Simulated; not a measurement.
Run report: PtSe2, single-point calculation (part 2 of 2)

The same run, continued: PtSe2 (slab, 21 atoms in the cell); DFT PBE, scalar-relativistic, plane waves, PAW, no spin polarisation; cutoff 420 eV, 11×11×1 k-mesh, Gaussian smearing of 0.05 eV. The structure derives from an entry of the Crystallography Open Database. It belongs to a series of runs on one base structure; here: clean surface.

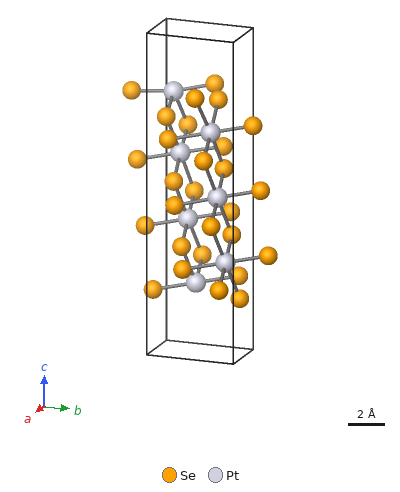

The structure as given in the input (ball-and-stick view of the cell of the calculation, with the vacuum cut short, seen slightly off an axis; bonded neighbours outside the cell are drawn too). An atom can appear more than once, as a periodic image.

**Output, continued**
```
  k-point 1: bands = ["-97.5187", "-97.2864", "-97.2748", "-97.2442", "-97.1829", "-96.5771", "-96.4205", "-51.7999", "-51.7601", "-51.6593", "-51.5723", "-51.5399", "-51.5204", "-51.5159", "-51.5120", "-51.4786", "-51.4653", "-51.4529", "-51.4110", "-51.4085", "-51.3849", "-51.3245", "-51.0265", "-50.8159", "-50.7824", "-50.6798", "-50.6372", "-50.5455", "-46.8235", "-46.8175", "-46.8108", "-46.8044", "-46.7927", "-46.7837", "-46.7774", "-46.7601", "-46.7508", "-46.7484", "-46.7431", "-46.7395",
      "-46.7355", "-46.7087", "-46.6990", "-46.6881", "-46.6856", "-46.6830", "-46.6518", "-46.6505", "-46.5622", "-46.5605", "-46.5593", "-46.5582", "-46.5477", "-46.5447", "-46.5327", "-46.5304", "-46.5295", "-46.5281", "-46.4672", "-46.4644", "-46.4482", "-46.4395", "-46.4344", "-46.4229", "-46.4215", "-46.4209", "-46.4146", "-46.4101", "-46.4096", "-46.4045", "-46.4020", "-46.3859", "-46.3826", "-46.3807", "-46.3771", "-46.3750", "-46.3691", "-46.3655", "-45.9071", "-45.8803",
      "-45.8643", "-45.8616", "-45.8453", "-45.8402", "-45.8103", "-45.7954", "-45.7881", "-45.7846", "-45.7719", "-45.7686", "-45.7505", "-45.6859", "-45.6843", "-45.6801", "-45.6740", "-45.6433", "-45.5964", "-45.5917", "-13.2778", "-12.8566", "-12.2311", "-11.7582", "-11.6972", "-11.5671", "-11.4890", "-11.3959", "-11.2407", "-11.1833", "-11.0136", "-10.9131", "-10.2924", "-10.2280", "-5.1117", "-4.7178", "-4.5833", "-4.4149", "-4.3571", "-4.2718", "-4.1227", "-4.0468",
      "-3.9862", "-3.9336", "-3.8572", "-3.7959", "-3.7212", "-3.5969", "-3.4591", "-3.3490", "-3.3310", "-3.1177", "-3.0838", "-2.8741", "-2.7890", "-2.6471", "-2.5572", "-2.5071", "-2.4051", "-2.2884", "-2.2569", "-2.1744", "-2.0400", "-1.8667", "-1.8158", "-1.7595", "-1.6625", "-1.4452", "-1.4200", "-1.3451", "-1.2876", "-1.1957", "-1.1542", "-1.0494", "-0.9565", "-0.9120", "-0.8429", "-0.7704", "-0.5861", "-0.4701", "-0.3154", "-0.2275",
      "-0.1014", "-0.0299", "0.0913", "0.1673", "0.2442", "0.4365", "0.5235", "0.5731", "0.7992", "0.8808", "1.0516", "1.2626", "1.4498", "1.5970", "1.7559", "2.3776", "2.4444", "2.6534", "2.8053", "2.8534", "3.1098", "3.2125", "3.3246", "3.4902", "3.6450", "3.6728", "3.8284", "3.9007", "4.0149", "5.3038", "5.6373", "6.2994", "6.5302", "6.8553", "6.9261", "7.0539", "7.1584", "7.3521", "7.4069", "7.4695",
      "7.6686", "7.7191", "8.0979", "8.3870", "8.4822", "8.7074", "8.8213", "8.9962", "9.1009", "9.1516"]
  k-point 2: bands = ["-97.5187", "-97.2864", "-97.2748", "-97.2442", "-97.1829", "-96.5771", "-96.4205", "-51.7999", "-51.7601", "-51.6593", "-51.5723", "-51.5399", "-51.5205", "-51.5159", "-51.5120", "-51.4786", "-51.4653", "-51.4529", "-51.4110", "-51.4085", "-51.3849", "-51.3245", "-51.0265", "-50.8159", "-50.7824", "-50.6798", "-50.6372", "-50.5455", "-46.8235", "-46.8175", "-46.8108", "-46.8044", "-46.7927", "-46.7837", "-46.7774", "-46.7601", "-46.7507", "-46.7484", "-46.7431", "-46.7395",
      "-46.7355", "-46.7087", "-46.6990", "-46.6881", "-46.6856", "-46.6830", "-46.6518", "-46.6505", "-46.5622", "-46.5605", "-46.5592", "-46.5582", "-46.5477", "-46.5447", "-46.5326", "-46.5305", "-46.5295", "-46.5281", "-46.4672", "-46.4644", "-46.4482", "-46.4395", "-46.4344", "-46.4229", "-46.4215", "-46.4209", "-46.4146", "-46.4101", "-46.4096", "-46.4045", "-46.4020", "-46.3859", "-46.3826", "-46.3807", "-46.3771", "-46.3750", "-46.3691", "-46.3655", "-45.9071", "-45.8803",
      "-45.8643", "-45.8616", "-45.8453", "-45.8402", "-45.8103", "-45.7954", "-45.7881", "-45.7846", "-45.7719", "-45.7686", "-45.7505", "-45.6858", "-45.6843", "-45.6801", "-45.6740", "-45.6433", "-45.5964", "-45.5917", "-13.1921", "-12.7801", "-12.1782", "-11.8279", "-11.6907", "-11.6170", "-11.5451", "-11.4219", "-11.2766", "-11.1803", "-11.0107", "-10.9536", "-10.3594", "-10.2797", "-4.9809", "-4.6464", "-4.5941", "-4.5543", "-4.4157", "-4.2906", "-4.0966", "-4.0198",
      "-3.9811", "-3.9252", "-3.8562", "-3.7714", "-3.6114", "-3.5341", "-3.4325", "-3.3010", "-3.2573", "-3.1961", "-3.1370", "-2.8525", "-2.7794", "-2.6453", "-2.5796", "-2.4023", "-2.3461", "-2.2725", "-2.1988", "-2.1159", "-2.0219", "-1.8960", "-1.8313", "-1.7104", "-1.5623", "-1.4911", "-1.4012", "-1.2351", "-1.2091", "-1.1538", "-1.1017", "-0.9845", "-0.9542", "-0.8809", "-0.8562", "-0.7117", "-0.6592", "-0.4790", "-0.3452", "-0.2892",
      "-0.1650", "-0.1048", "0.1196", "0.1703", "0.2751", "0.3743", "0.4432", "0.5597", "0.5971", "0.8981", "0.9701", "1.0306", "1.3148", "1.6627", "1.8214", "2.3107", "2.4535", "2.6151", "2.7169", "2.8393", "2.9857", "3.1711", "3.3675", "3.4872", "3.5332", "3.6609", "3.8477", "3.9517", "4.1409", "5.5070", "5.8749", "6.3784", "6.6682", "6.7791", "6.9086", "7.0831", "7.1721", "7.3404", "7.4269", "7.5499",
      "7.6372", "7.7650", "8.0713", "8.1608", "8.3326", "8.4825", "8.6464", "8.8170", "9.0048", "9.0867"]
  k-point 60: bands = ["-97.5187", "-97.2864", "-97.2748", "-97.2442", "-97.1829", "-96.5771", "-96.4205", "-51.7999", "-51.7601", "-51.6593", "-51.5724", "-51.5398", "-51.5205", "-51.5159", "-51.5120", "-51.4786", "-51.4653", "-51.4529", "-51.4110", "-51.4085", "-51.3849", "-51.3245", "-51.0265", "-50.8159", "-50.7824", "-50.6798", "-50.6372", "-50.5455", "-46.8235", "-46.8175", "-46.8109", "-46.8043", "-46.7927", "-46.7837", "-46.7774", "-46.7601", "-46.7507", "-46.7484", "-46.7430", "-46.7395",
      "-46.7355", "-46.7087", "-46.6990", "-46.6881", "-46.6856", "-46.6830", "-46.6518", "-46.6505", "-46.5622", "-46.5607", "-46.5590", "-46.5583", "-46.5477", "-46.5447", "-46.5319", "-46.5311", "-46.5295", "-46.5281", "-46.4672", "-46.4644", "-46.4481", "-46.4395", "-46.4344", "-46.4229", "-46.4215", "-46.4209", "-46.4146", "-46.4101", "-46.4096", "-46.4045", "-46.4020", "-46.3859", "-46.3826", "-46.3806", "-46.3771", "-46.3750", "-46.3692", "-46.3655", "-45.9071", "-45.8803",
      "-45.8643", "-45.8616", "-45.8453", "-45.8403", "-45.8103", "-45.7954", "-45.7881", "-45.7846", "-45.7719", "-45.7686", "-45.7505", "-45.6858", "-45.6843", "-45.6801", "-45.6740", "-45.6433", "-45.5964", "-45.5917", "-12.5274", "-12.5036", "-12.2975", "-12.1665", "-11.9309", "-11.8264", "-11.5723", "-11.4207", "-11.3689", "-11.2660", "-10.9729", "-10.7515", "-10.6475", "-10.6328", "-5.0896", "-4.7675", "-4.5606", "-4.3527", "-4.1788", "-4.0490", "-3.9538", "-3.8465",
      "-3.8035", "-3.7467", "-3.6133", "-3.5402", "-3.4943", "-3.4275", "-3.3750", "-3.2979", "-3.2258", "-3.1843", "-3.1019", "-2.9519", "-2.8152", "-2.6011", "-2.5419", "-2.4966", "-2.3849", "-2.2493", "-2.1634", "-2.1095", "-2.0255", "-1.9015", "-1.8293", "-1.6609", "-1.4610", "-1.3387", "-1.3086", "-1.2496", "-1.1957", "-1.1344", "-1.1034", "-1.0226", "-0.9523", "-0.8586", "-0.7942", "-0.7440", "-0.6313", "-0.4598", "-0.3192", "-0.2754",
      "-0.1877", "-0.0906", "-0.0220", "0.1234", "0.2393", "0.3130", "0.5071", "0.5333", "0.6479", "0.8139", "0.9230", "1.0778", "1.2258", "1.3003", "1.5830", "1.8011", "2.1764", "2.5100", "2.6673", "2.7691", "2.8779", "3.0537", "3.1627", "3.3088", "3.4576", "3.5903", "3.7297", "3.8374", "3.9255", "5.5553", "6.0269", "6.4302", "6.7026", "6.7677", "6.9052", "7.0528", "7.3727", "7.4521", "7.6432", "7.7117",
      "7.8976", "8.0697", "8.1268", "8.2420", "8.3799", "8.4026", "8.5973", "8.6832", "8.7671", "8.9153"]
--- Band densities, each state counted as filled ---
  window                                       electrons  max residual (eV)  cut levels
  e_range: [-2, -1]                            18.231405             3.4e-9           0
  e_range: [-1, -0.5]                           5.768595             3.4e-9           0
  e_range: [-0.5, -0.25]                        2.148760             2.8e-9           0
  e_range: [-0.25, 0]                           2.561983             3.0e-9           0
  e_range: [0, 0.25]                            1.520661             5.0e-6           0
  e_range: [0.25, 0.5]                          2.314050             5.0e-6           0
  e_range: [0.5, 1]                             6.115702             5.0e-6           0
  e_range: [1, 1.5]                             7.223140             4.5e-6           0
```

**File band_densities.tsv**
```
# window	n_electrons	max_residual_ev	n_cut_levels
# fermi_ev = 1.858497
# range_zeros_ev = 1.858497
# range_zeros_ev: from where a range's energies are measured, in spin up and in spin down where the run solves two channels
e_range_-2_-1	18.231405	3.403e-9	0
e_range_-1_-0.5	5.768595	3.371e-9	0
e_range_-0.5_-0.25	2.148760	2.755e-9	0
e_range_-0.25_0	2.561983	3.000e-9	0
e_range_0_0.25	1.520661	4.978e-6	0
e_range_0.25_0.5	2.314050	4.997e-6	0
e_range_0.5_1	6.115702	4.985e-6	0
e_range_1_1.5	7.223140	4.510e-6	0
```

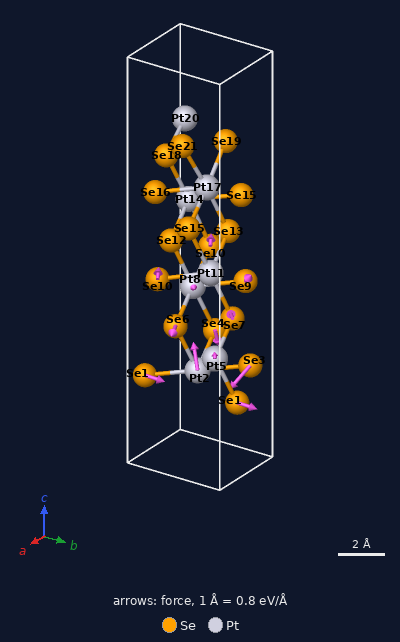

Forces on the atoms as pink arrows (ball-and-stick view of the cell of the calculation, with the vacuum cut short, seen slightly off an axis; atoms are numbered from 1 in the order of the input); the smallest are left out. The largest act on Se3 (1.12 eV/Å); Pt2 (1.02 eV/Å); Se6 (0.78 eV/Å); Se1 (0.76 eV/Å), among others. The geometry is not a stationary point of this energy.

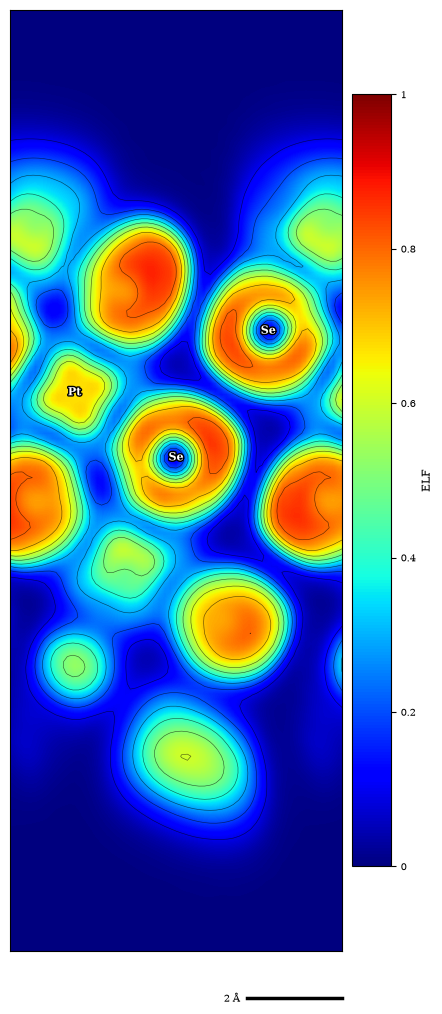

Electron localisation function on the (010) plane of the calculation cell, a cut from vacuum to vacuum. Pt–Se (2.54 Å): the ELF is about 0.50 at the midpoint. The strong features right at Pt lie inside the PAW spheres (semicore, d or f shells) and say nothing about bonding. The plotted fields are those of the smooth pseudo-waves, so they aren't physical inside the PAW spheres.

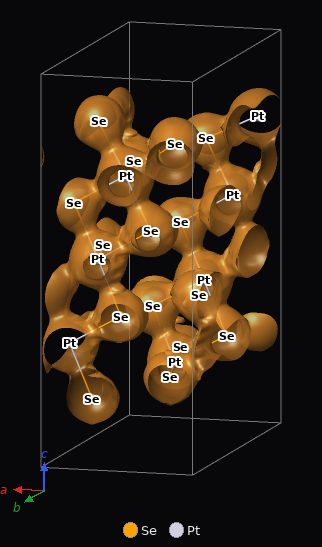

Isosurface of the valence charge density (pseudo) at 0.4 e/Å³ (orange), seen at an oblique angle. Sticks mark near contacts. At this value the density is joined into chains; it holds about 85 % of the electrons treated as valence (semicore included). On the grid the lowest density along these lines, outside the cores, is 0.66 e/Å³ (Pt–Se, 2.41 Å), 0.61 e/Å³ (Pt–Se, 2.48 Å), 0.56 e/Å³ (Pt–Se, 2.52 Å) and 0.54 e/Å³ (Pt–Se, 2.56 Å).

The run was set up as follows.

**Input**
```yaml
crystal:
  lattice:
    - [6.28426802, 0.0, 0.0]
    - [2.97405421, 5.53597562, 0.0]
    - [0.0, 0.0, 31.3589120921]
  atoms:
    - { symbol: Se, position: [0.66364092, 0.99697426, 0.3188886136] }
    - { symbol: Pt, position: [0.44041012, 0.44041012, 0.3328202565] }
    - { symbol: Se, position: [0.21717932, 0.88384598, 0.3467518995] }
    - { symbol: Se, position: [0.10405105, 0.43738438, 0.3746151947] }
    - { symbol: Pt, position: [0.88082024, 0.88082024, 0.3885468377] }
    - { symbol: Se, position: [0.65758944, 0.32425611, 0.4024784806] }
    - { symbol: Se, position: [0.54446117, 0.8777945, 0.4303417759] }
    - { symbol: Pt, position: [0.32123036, 0.32123036, 0.4442734188] }
    - { symbol: Se, position: [0.09799956, 0.76466623, 0.4582050618] }
    - { symbol: Se, position: [0.98487129, 0.31820462, 0.4860683571] }
    - { symbol: Pt, position: [0.7606018385, 0.7625787233, 0.5018882594] }
    - { symbol: Se, position: [0.538011794, 0.2078805712, 0.5161541588] }
    - { symbol: Se, position: [0.4178707562, 0.7591295671, 0.5457330623] }
    - { symbol: Pt, position: [0.1989640751, 0.205216344, 0.5598278369] }
    - { symbol: Se, position: [0.9840011698, 0.6520729874, 0.5726587661] }
    - { symbol: Se, position: [0.8446667203, 0.2121212488, 0.6011364224] }
    - { symbol: Pt, position: [0.6421939582, 0.6554734646, 0.6155987622] }
    - { symbol: Se, position: [0.4363269209, 0.0974854873, 0.6299092354] }
    - { symbol: Se, position: [0.3076105221, 0.6688859548, 0.6670080726] }
    - { symbol: Pt, position: [0.0914517051, 0.1032445214, 0.6669949169] }
    - { symbol: Se, position: [0.8919693118, 0.5324980501, 0.6825534193] }
basis:
  ecutwfc: 420.0
  fft_grid_basis: typed
kpoints:
  mp_grid: { grid: [11, 11, 1] }
hamiltonian:
  xc: pbe
  pseudopotentials: { kind: paw }
scf:
  occupations: { method: gaussian, width: 0.05 }
output:
  forces: true
  eigenvalues: true
  band_densities:
    - { e_range: [-2.0, -1.0] }
    - { e_range: [-1.0, -0.5] }
    - { e_range: [-0.5, -0.25] }
    - { e_range: [-0.25, 0.0] }
    - { e_range: [0.0, 0.25] }
    - { e_range: [0.25, 0.5] }
    - { e_range: [0.5, 1.0] }
    - { e_range: [1.0, 1.5] }
  band_residual_tolerance: 1.0e-05
  write_potential: true
  elf: true
  write_density: true
  volumetric_format: npy
efield:
  axis: 3
  dipole_correction: true
  ramp_width: 0.04
checkpoint:
  read: start.run
  write: ck
  compress: false
  write_wavefunctions: false
  write_every: 100000
```

Command:
```bash
dft run input.yaml --threads 4 --pin off --max-ram 8847MiB --backend cpu --events-out ev --progress --plain --runs-dir out
```

**Summary**

| quantity | value |
| --- | --- |
| outcome | converged |
| electrons treated | 350 |
| free energy | −164232.1580 eV |
| work function, top face | 5.21 eV |
| work function, bottom face | 5.21 eV |
| Fermi energy | 1.858 eV |
| gap on the k-point mesh | none (metallic) |
| work function (upper face) | 5.21 eV |
| largest force (length of the vector) | 1.118 eV/Å |
| hardware | 4 threads of Arm Neoverse V1, 24 GiB of memory available, shared host |
| wall time | 26 min (CPU time 1.6 h) |
| peak memory | 7.9 GiB |

**Notes**

Notes on the run: the exchange-correlation potential is rough where the density is thin. Spin–orbit coupling is left out, which matters for Pt.
